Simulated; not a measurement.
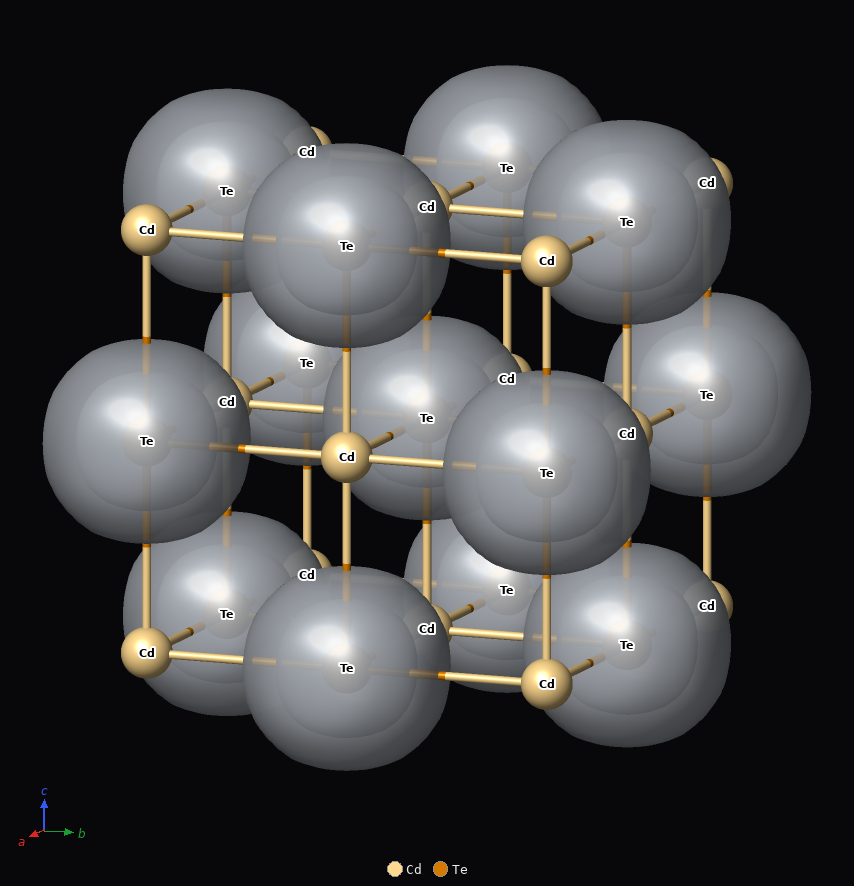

The picture shows: CdTe. Isosurface of the electron localisation function at 0.55 (grey), seen slightly off an axis. Core shells and regions of very low density are left out. Sticks mark near contacts.

Space group Fm-3m.

Computed with DFT PBE, scalar-relativistic, plane waves, PAW.

In a PAW calculation such maps are meaningful between the atoms, not at the nuclei.

Q: Where are the electrons localised?

A: The surface consists of four regions wrapped around Te (the valence shell of each), counted in one cell of 8 atoms. Regions shared between cells count once. Profiles from the grid: Cd–Te (3.06 Å): the ELF peaks at about 0.65 in the valence shell of Te, 1.3 Å from its nucleus, and drops to about 0.15 between the two atoms.

Q: Does the calculation make it a metal, or give it a gap?

A: It has no gap at the Fermi level at this level of theory.

Time and hardware: a run of the PBE cell relaxation behind this (2 atoms in its input) took 8.3 s on 2 threads of Intel Xeon 6975P-C (Granite Rapids), with a peak memory of 0.45 GiB. The host was shared, and the program was a development build.
